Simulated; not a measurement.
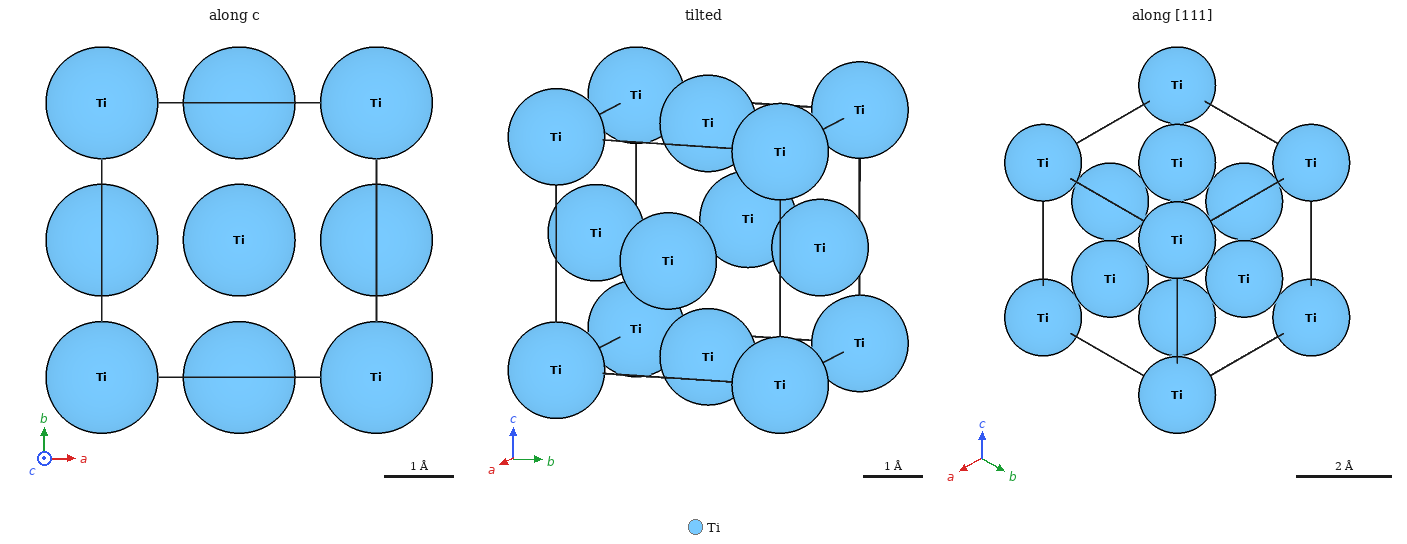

This spheres-only model is shown along the c axis, slightly off an axis and along [111]. The conventional unit cell is outlined; an atom on or near a face, edge or corner is repeated at each equivalent position.

The element is titanium. The structure has Fm-3m (No. 225) symmetry and a face-centred cubic lattice. Type of structure: face-centred cubic (Cu type). The cell holds four atoms. Ti sits among twelve Ti in a cuboctahedral arrangement at about 2.8 Å.

The initial geometry was a structure as deposited in the Crystallography Open Database. It was relaxed with the program, DFT PBE, scalar-relativistic, plane waves, PAW under a constraint or pressure on the cell, so some stress remains.

At this level of theory the cell isn't at rest (compressed, at 8 GPa), so its distances can differ from those at equilibrium, the more so the softer the solid.

Time and hardware: the PBE cell relaxation behind this took 23 s of wall time on one thread of Intel Xeon Platinum 8259CL (Skylake/Cascade Lake), with a peak memory of 0.41 GiB. The host was shared, and the program was a development build.
